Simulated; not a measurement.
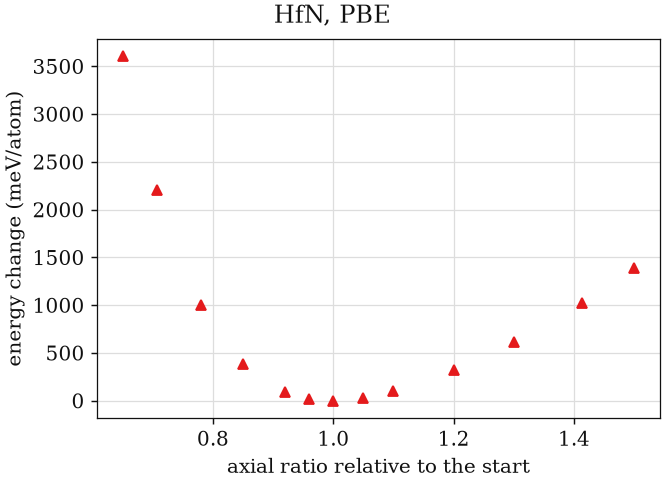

The figure shows the energy change against relative axial ratio for HfN, space group Fm-3m (No. 225).

The given structure:
```xyz
2
Lattice="0.0000 2.2590 2.2590 2.2590 0.0000 2.2590 2.2590 2.2590 0.0000" Properties=species:S:1:pos:R:3 pbc="T T T"
Hf    0.0000    0.0000    0.0000
N     2.2590    2.2590    2.2590
```

Computed with an electronic-structure code: deformation of a crystal at fixed volume, lengths along the axis scaled against those across it, fractional coordinates fixed, by plane-wave density functional theory with PAW datasets, free energies less that of the undisturbed cell, pressure positive in compression; scalar-relativistic. Level: PBE, no spin polarisation.

- wave cutoff: 420 eV
- k mesh: 20×20×20
- occupations: Gaussian
- smearing width: 0.15 eV
- k shift: (0, 0, 0) (mesh steps)
- start: as given
- path: tetragonal
- axis direction: (0, 0, 1) (Cartesian unit vector)

From this curve and the settings, what does the calculation give for the pressure at the same points?

The pressure goes from 126 GPa at relative axial ratio 0.650 to 91 GPa at 1.500, not monotonically, with a low of 5 GPa at 1.000.

```json
{"axial ratio relative to the start": "0.650", "pressure (GPa)": "126"}
{"axial ratio relative to the start": "0.707", "pressure (GPa)": "95"}
{"axial ratio relative to the start": "0.780", "pressure (GPa)": "52"}
{"axial ratio relative to the start": "0.850", "pressure (GPa)": "24"}
{"axial ratio relative to the start": "0.920", "pressure (GPa)": "10"}
{"axial ratio relative to the start": "0.960", "pressure (GPa)": "7"}
{"axial ratio relative to the start": "1.000", "pressure (GPa)": "5"}
{"axial ratio relative to the start": "1.050", "pressure (GPa)": "7"}
{"axial ratio relative to the start": "1.100", "pressure (GPa)": "11"}
{"axial ratio relative to the start": "1.200", "pressure (GPa)": "26"}
{"axial ratio relative to the start": "1.300", "pressure (GPa)": "45"}
{"axial ratio relative to the start": "1.414", "pressure (GPa)": "70"}
{"axial ratio relative to the start": "1.500", "pressure (GPa)": "91"}
```

Limits of the calculation: atoms far too close at some points of the scan; no spin polarisation, a magnetic state may lie lower; reference crystal is not relaxed.

Timing: 13 of the runs behind this (PBE single point; inputs of 2 atoms) needed 6.5 to 22 s of wall time each (median 16 s), on one thread of Arm Neoverse V1. Launch command: `dft run input.yaml --threads 1 --pin off --max-ram 2560MiB --backend cpu --events-out ev --progress --plain --runs-dir out`. The hosts were shared, and the program was a development build.
